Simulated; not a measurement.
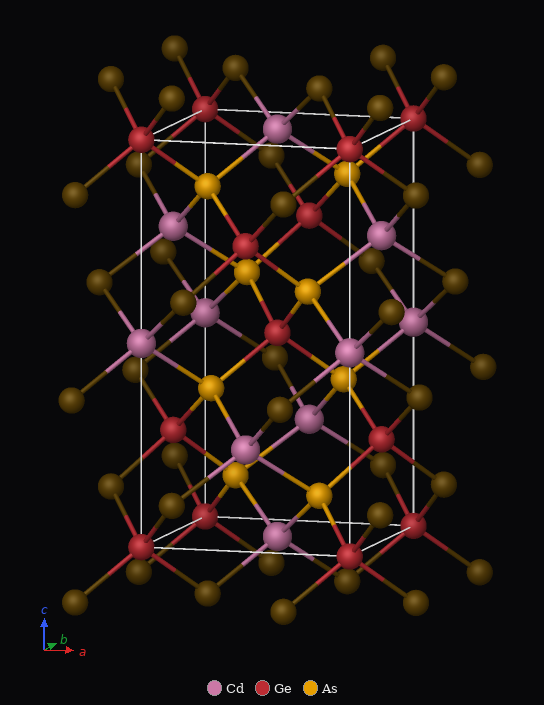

This ball-and-stick model is shown slightly off an axis. One conventional unit cell is framed, with atoms on its boundary repeated. The first bonded neighbours in the surrounding cells are also shown, in fainter colours.

CdGeAs$_{2}$, chalcopyrite, space group I-42d (No. 122), a = 5.801 Å, b = 5.801 Å, c = 10.965 Å, α = 90.00°, β = 90.00°, γ = 90.00°. Starting structure: a structure listed in the Materials Project. The cell was then strained or its atoms displaced on purpose. It went into a calculation with the program.

This one geometry was computed with an electronic-structure code (DFT, plane waves, PAW) at three levels of theory: HSE06, PBE and r2SCAN. It was relaxed with r2SCAN and then strained.

**Which level gives the highest pressure at this volume, and what does that say about its equilibrium volume?**

Highest: PBE (9.3 GPa), which points to the largest equilibrium volume. Lowest, with the smallest volume: HSE06 (7.2 GPa) and r2SCAN (6.9 GPa). Levels within 0.5 GPa of each other can't be told apart.

**How does the band gap change with the level of theory?**

PBE: a gap of 0.21 eV, direct; r2SCAN: a gap of 0.65 eV, direct; HSE06: a gap of 1.04 eV, direct.

**Collect the results in a table.**

| level | cutoff (eV) | k-mesh of the run's cell | gap (eV) | pressure (GPa) |
| --- | --- | --- | --- | --- |
| HSE06 | 420 | 4×4×4 | 1.04 | 7.2 |
| PBE | 420 | 6×6×6 | 0.21 | 9.3 |
| r2SCAN | 500 | 6×6×6 | 0.65 | 6.9 |

Gaps are taken on the k-mesh, the band path or extra points of each run.

Wall-clock times with 8 atoms in the input: PBE single point, 16 s on 2 threads; r2SCAN single point, 31 s on 2 threads; HSE06 single point, 2.5 min on one NVIDIA H100 GPU, with 2 threads. They ran on 2 threads of AMD EPYC 7R13 (Zen 3), plus one NVIDIA H100 GPU for one of the runs. This isn't a like-for-like benchmark. The hosts were shared, and the program was a development build.
